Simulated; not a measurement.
```xyz
16
Lattice="7.4700 0.0000 0.0000 -3.7350 6.4693 0.0000 0.0000 0.0000 5.1304" Properties=species:S:1:pos:R:3 pbc="T T T"
Ti    0.0000    4.3129    0.0000
Ti    3.7351    2.1564    2.5652
Ti    3.7351    2.1564    0.0000
Ti    0.0000    4.3129    2.5652
Ti    1.8703    0.0000    1.2826
Ti    0.9351    1.6197    3.8478
Ti   -0.9351    1.6197    1.2826
Ti    5.5998    0.0000    3.8478
Ti    2.7999    4.8495    1.2826
Ti   -2.7999    4.8495    3.8478
Si    4.5432    0.0000    1.2826
Si    2.2716    3.9345    3.8478
Si   -2.2716    3.9345    1.2826
Si    2.9268    0.0000    3.8478
Si    1.4634    2.5347    1.2826
Si   -1.4634    2.5347    3.8478
```

Space group P6₃/mcm; computed without spin polarisation.

The calculation used an electronic-structure code, DFT PBE, scalar-relativistic, plane waves, PAW.

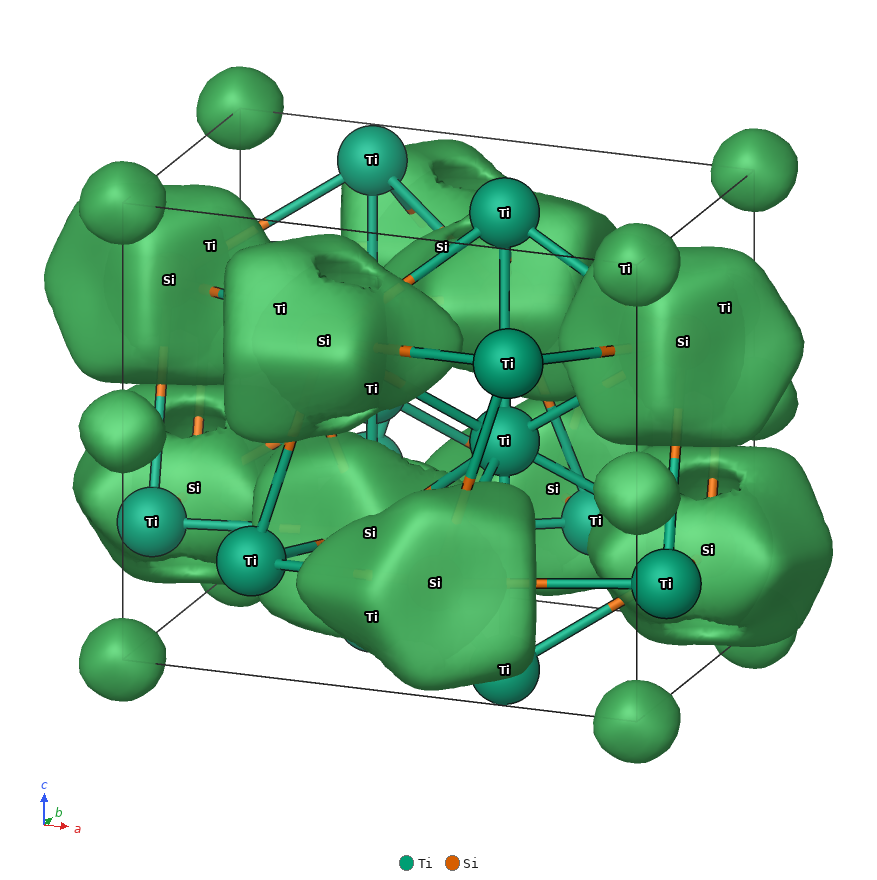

Ti$_{5}$Si$_{3}$. Isosurface of the electron localisation function at 0.65 (green), seen slightly off an axis. Core shells and regions of very low density are left out. Sticks mark near contacts.

**What do the ELF domains correspond to?**

The ELF exceeds this value in six regions wrapped around Si (the valence shell of each) and two pockets between the atoms, centred on no nucleus (multi-centre or interstitial), counted in one cell of 16 atoms. Any copies at cell faces, edges or corners count once. Profiles from the grid: Ti–Ti (2.57 Å): the ELF is about 0.25 at the midpoint: no localised pair shows between them. Ti–Si (2.57 Å): the ELF peaks at about 0.70 in the valence shell of Si, 0.9 Å from its nucleus, and is about 0.35 at the midpoint.

**Does the calculation give a band gap?**

It has no gap at the Fermi level in this calculation.

A run of the PBE cell relaxation behind this (16 atoms in its input) took 66 s (wall time) on 4 threads of AMD EPYC 7R43 (Zen 3), with a peak memory of 1.3 GiB. Launch command: `dft run input.yaml --threads 4 --pin off --max-ram 10240MiB --backend cpu --events-out ev --progress --plain --runs-dir out`. The host was shared, so the time is rough. The program was a development build.
